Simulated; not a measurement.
# Geometry relaxation of BN (part 2 of 2)

BN (P6₃/mmc, 4 atoms in the cell); DFT PBE+D3(BJ), scalar-relativistic, plane waves, PAW, no spin polarisation; cutoff 420 eV, 12×12×4 k-mesh, Gaussian smearing of 0.02 eV. The structure derives from an entry of the Crystallography Open Database. It belongs to a series of runs on one base structure; here: volume × 0.94, shape and atoms relaxed.

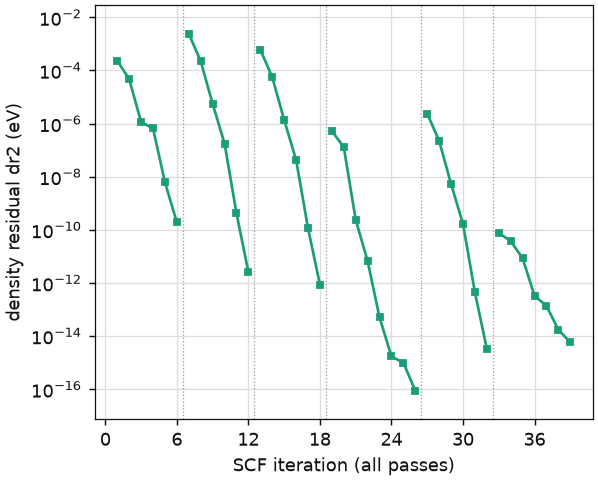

Convergence of the self-consistent field: density residual dr2 against the SCF iteration. The dotted lines part the SCF passes of the relaxation: geometry steps, rejected trials and re-solves on a re-selected basis. The 6 passes take 6 to 8 iterations each, 39 in all.

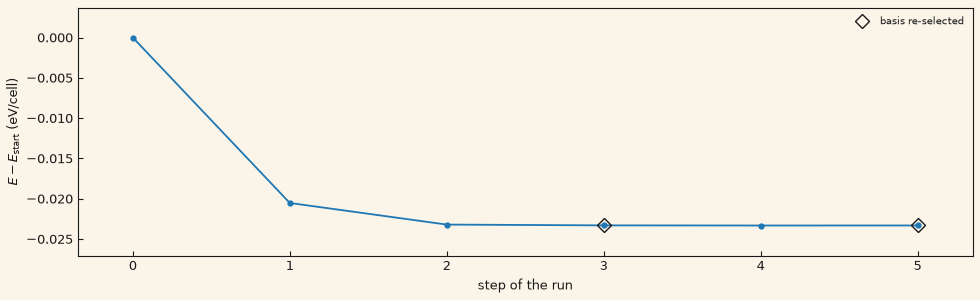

Progress of the relaxation, step by step (the first geometry is step 0 here and step 1 in the log).

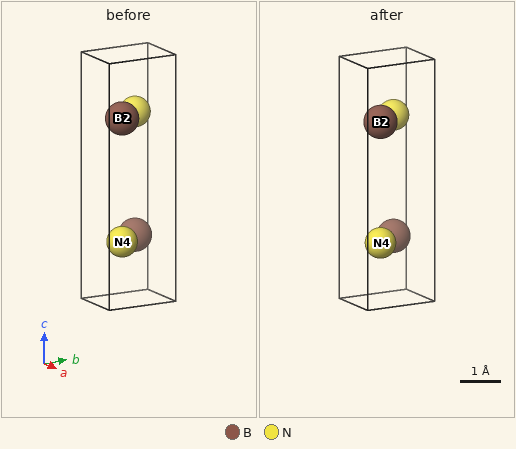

Before (left) and after (right) the relaxation, at one scale (ball-and-stick view of the cell of the calculation, seen slightly off an axis). No atom moves by more than 0.005 Å relative to the cell. The drawn cell changes at constant volume: a = b 2.478 → 2.501 Å (+0.9 %), c 6.361 → 6.243 Å (−1.8 %). Among the contacts that change: B1–N4 1.431 → 1.444 Å. The space group stays P6_3/mmc (No. 194). The energy falls by 23.3 meV per cell of the calculation in 3 geometry steps. All forces vanish by symmetry, so only the cell relaxes. The pressure goes from 9.39 to 2.34 GPa. The energy change given includes the shifts at the re-selections in mid-walk, which come without any move. A last SCF at the same geometry on a re-selected plane-wave basis shifts the energy by +0.0 meV per cell of the calculation. (Atoms are counted from 1 in the order of the input.)

```
basis re-selected at this cell: Δ(F+E_penalty+E_count) = +4.436e-6 eV, ΔP = -0.000 GPa vs the last step (what re-selecting the basis moved, of the pressure what is left beyond the Pulay correction that the steps carried, after the strain that the cell walked since its last selection, with what the two solves' SCF thresholds leave and, on support functions, any second-order correction that the steps lacked; it is no measure of the basis error at this ecutwfc). This SCF's stress stands 2.47e-3 GPa from its target on what of the cell is left free (relax.cell.stress_tol is 1.00e-1 GPa) and its largest allowed force component is 1.02e-15 eV/Å (relax.f_tol is 1.00e-2 eV/Å): within both
SCF converged after 7 iterations
Free energy (F): -1085.358321 eV
Harris-Foulkes:  -1085.358321 eV  (|F-HF|=0.00e0)
Internal energy: -1085.358321 eV  (E = F + TS)
E sigma→0 (E₀):  -1085.358321 eV
Fermi energy:    7.573828 eV
--- Per-component energies (eV) ---
  E_band       = -26.974975
  E_kinetic    = 367.660493
  E_local      = -634.257742  (includes V_loc(G=0)·N_el)
  E_nonlocal   = 115.783106
  E_hartree    = 199.406892
  E_xc         = -184.705710
  E_vxc        = -229.205567  (∫ρ·V_xc dr)
  E_paw        = -413.709850  (= ΣΔE_a)
  E_vpaw       = -45.769244  (= ΣTr[D̂ρ^β])
  E_aug_tail   = 0.000194  (compensation charges beyond the density's cutoff)
  E_ewald      = -534.926107
  E_disp       = -0.609597  (pairwise vdW)
  E_smearing   = -0.000000  (= −TS)
  E_closure    = 0.000000  (closes the sum)
  Σ components = -1085.358321   (vs F -1085.358321, Δ=0.00e0)
--- Forces (eV/Å), atoms counted from 1 ---
  atom   1  B      0.00000000    -0.00000000     0.00000000
  atom   2  B     -0.00000000     0.00000000    -0.00000000
  atom   3  N      0.00000000    -0.00000000     0.00000000
  atom   4  N      0.00000000     0.00000000    -0.00000000
  max |Σ_I F_I| component: 1.20e-16 eV/Å
--- Stress (GPa, compression-positive) ---
        2.344026      -0.000000      -0.000000
        0.000000       2.344026       0.000000
       -0.000000       0.000000       2.340326
  P = ⅓ Tr σ = 2.3428 GPa (23.428 kbar)
--- Band table (eV; the first three rows and the last of 57) ---
  k-point 0: bands = ["-12.4612", "-11.9983", "-1.0900", "1.7389", "4.1050", "4.1050", "4.1733", "4.1733", "11.1431", "16.4770", "17.0027", "17.0027"]
  k-point 1: bands = ["-12.3987", "-12.0719", "-0.7500", "1.2115", "4.1150", "4.1150", "4.1632", "4.1632", "11.9752", "15.6655", "17.0307", "17.0307"]
  k-point 2: bands = ["-12.2409", "-12.2409", "0.1452", "0.1452", "4.1388", "4.1388", "4.1388", "4.1388", "13.8428", "13.8428", "17.1004", "17.1004"]
  k-point 56: bands = ["-8.5477", "-8.5477", "-2.4732", "-2.4732", "-1.7221", "-1.7221", "5.4335", "5.4335", "10.0706", "10.0706", "17.4527", "17.4527"]
--- Relaxed structure (4 steps of the walk, 4 accepted, 2 SCFs on fresh bases) ---
  F+E_penalty+E_count = -1085.35832116 eV   max|allowed force component| = 1.018e-15 eV/Å   (the final SCF, on the basis selected at the relaxed cell)
  cell:  # Å, volume = 33.8252 Å³
    - [2.5011609097779863, -1.5371923291175508e-36, 0.0]
    - [-1.2505804548889932, 2.1660688868203346, 0.0]
    - [0.0, 0.0, 6.243476540790287]
  atoms:
    - { symbol: B, position: [0.3333333333333333, 0.6666666666666666, 0.25] }
    - { symbol: B, position: [0.6666666666666665, 0.3333333333333333, 0.7499999999999999] }
    - { symbol: N, position: [0.3333333333333333, 0.6666666666666666, 0.7499999999999999] }
    - { symbol: N, position: [0.6666666666666665, 0.3333333333333333, 0.25] }
```

## Trajectory as extended XYZ (Å, eV, eV/Å), 6 frames, from step=1 to step=6
```
4
Lattice="2.4780 0.0000 0.0000 -1.2390 2.1460 0.0000 0.0000 0.0000 6.3606" Properties=species:S:1:pos:R:3:forces:R:3 step=1 energy=-1085.33501 pressure_GPa=9.39
B     0.0000    1.4307    1.5902    0.0000   0.0000   0.0000
B     1.2390    0.7153    4.7705    0.0000   0.0000   0.0000
N     0.0000    1.4307    4.7705    0.0000   0.0000   0.0000
N     1.2390    0.7153    1.5902    0.0000   0.0000   0.0000
4
Lattice="2.4931 0.0000 0.0000 -1.2465 2.1591 0.0000 0.0000 0.0000 6.2841" Properties=species:S:1:pos:R:3:forces:R:3 step=2 energy=-1085.35553 pressure_GPa=4.76
B     0.0000    1.4394    1.5710    0.0000   0.0000   0.0000
B     1.2465    0.7197    4.7130    0.0000   0.0000   0.0000
N     0.0000    1.4394    4.7130    0.0000   0.0000   0.0000
N     1.2465    0.7197    1.5710    0.0000   0.0000   0.0000
4
Lattice="2.5007 0.0000 0.0000 -1.2503 2.1657 0.0000 0.0000 0.0000 6.2459" Properties=species:S:1:pos:R:3:forces:R:3 step=3 energy=-1085.35821 pressure_GPa=2.48
B     0.0000    1.4438    1.5615    0.0000   0.0000   0.0000
B     1.2503    0.7219    4.6844    0.0000   0.0000   0.0000
N     0.0000    1.4438    4.6844    0.0000   0.0000   0.0000
N     1.2503    0.7219    1.5615    0.0000   0.0000   0.0000
4
Lattice="2.5007 0.0000 0.0000 -1.2503 2.1657 0.0000 0.0000 0.0000 6.2459" Properties=species:S:1:pos:R:3:forces:R:3 step=4 energy=-1085.35831 pressure_GPa=2.48
B     0.0000    1.4438    1.5615    0.0000   0.0000   0.0000
B     1.2503    0.7219    4.6844    0.0000   0.0000   0.0000
N     0.0000    1.4438    4.6844    0.0000   0.0000   0.0000
N     1.2503    0.7219    1.5615    0.0000   0.0000   0.0000
4
Lattice="2.5012 0.0000 0.0000 -1.2506 2.1661 0.0000 0.0000 0.0000 6.2435" Properties=species:S:1:pos:R:3:forces:R:3 step=5 energy=-1085.35833 pressure_GPa=2.34
B     0.0000    1.4440    1.5609    0.0000   0.0000   0.0000
B     1.2506    0.7220    4.6826    0.0000   0.0000   0.0000
N     0.0000    1.4440    4.6826    0.0000   0.0000   0.0000
N     1.2506    0.7220    1.5609    0.0000   0.0000   0.0000
4
Lattice="2.5012 0.0000 0.0000 -1.2506 2.1661 0.0000 0.0000 0.0000 6.2435" Properties=species:S:1:pos:R:3:forces:R:3 step=6 energy=-1085.35832 pressure_GPa=2.34
B     0.0000    1.4440    1.5609    0.0000   0.0000   0.0000
B     1.2506    0.7220    4.6826    0.0000   0.0000   0.0000
N     0.0000    1.4440    4.6826    0.0000   0.0000   0.0000
N     1.2506    0.7220    1.5609    0.0000   0.0000   0.0000
```

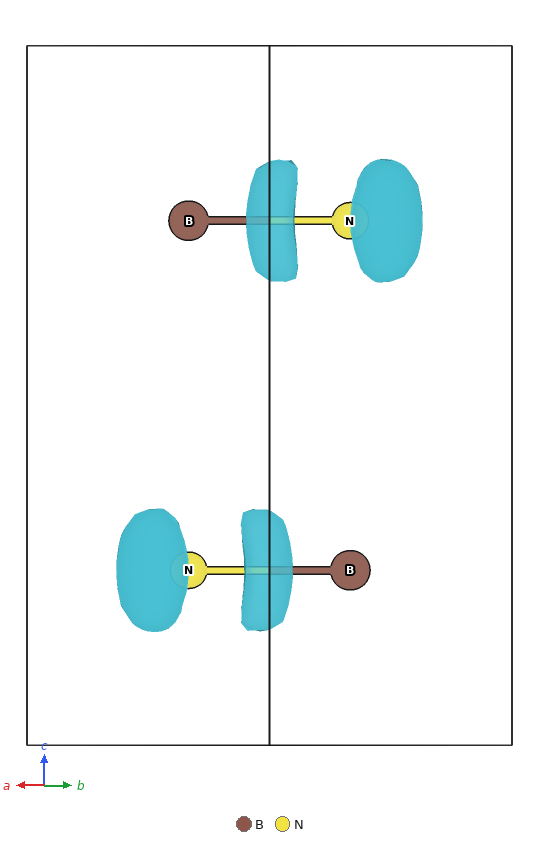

Isosurface of the ELF at 0.85 (cyan), seen along [110]. Only the valence region is drawn (cores and ρ < 0.01 e/Å³ removed). Sticks mark near contacts. The outline is the cell set on symmetry axes. The ELF exceeds this value in six regions between bonded B–N atoms (shared pairs), counted in one cell of 4 atoms.  Values along some short contacts: The fields are those of the smooth PAW valence density.

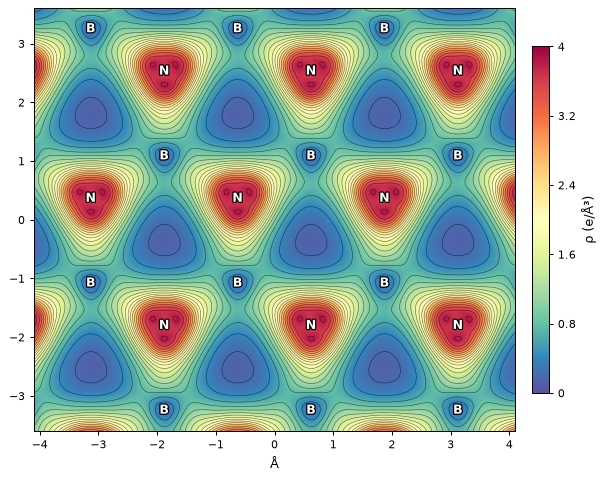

Valence charge density (pseudo) on the (001) plane of the conventional cell. B–N (1.44 Å): the density is about 1.8 e/Å³ at the midpoint. Away from the nuclei the density in this plane falls to 0.14 e/Å³ at its lowest.

This output came from the following input.

## The input
```yaml
crystal:
  lattice:
    - [2.4780253774, 0.0, 0.0]
    - [-1.2390126887, 2.1460329281, 0.0]
    - [0.0, 0.0, 6.3606024181]
  atoms:
    - { symbol: B, position: [0.3333333333, 0.6666666667, 0.25] }
    - { symbol: B, position: [0.6666666667, 0.3333333333, 0.75] }
    - { symbol: "N", position: [0.3333333333, 0.6666666667, 0.75] }
    - { symbol: "N", position: [0.6666666667, 0.3333333333, 0.25] }
basis:
  ecutwfc: 420
kpoints:
  mp_grid: { grid: [12, 12, 4] }
hamiltonian:
  xc: pbe
  dispersion: d3bj
scf:
  occupations: { method: gaussian, width: 0.02 }
output:
  forces: true
  stress: true
  eigenvalues: true
  write_density: true
  write_potential: true
  elf: true
  volumetric_format: npy
relax:
  adjacent_minimum: "off"
  f_tol: 0.01
  max_steps: 30
  cell: { stress_tol: 0.1, fix: [volume] }
```

Command:
```bash
dft run input.yaml --threads 1 --pin off --max-ram 2560MiB --backend cpu --events-out ev --progress --plain --runs-dir out
```

## Results in brief

```tsv
quantity	value
outcome	converged
space group (tolerance 0.01 Å)	P6₃/mmc (194)
electrons treated	16
free energy	−1085.3583 eV
Fermi energy	7.574 eV
gap on the k-point mesh	4.15 eV
pressure	2.34 GPa
final volume	33.83 Å³
largest force (length of the vector) at the end	under 0.001 eV/Å
final cell	a = 2.501 Å, b = 2.501 Å, c = 6.243 Å, α = 90.00°, β = 90.00°, γ = 120.00°
hardware	1 thread of Arm Neoverse V1, 24 GiB of memory available, shared host
wall time	10 s
peak memory	0.28 GiB
```
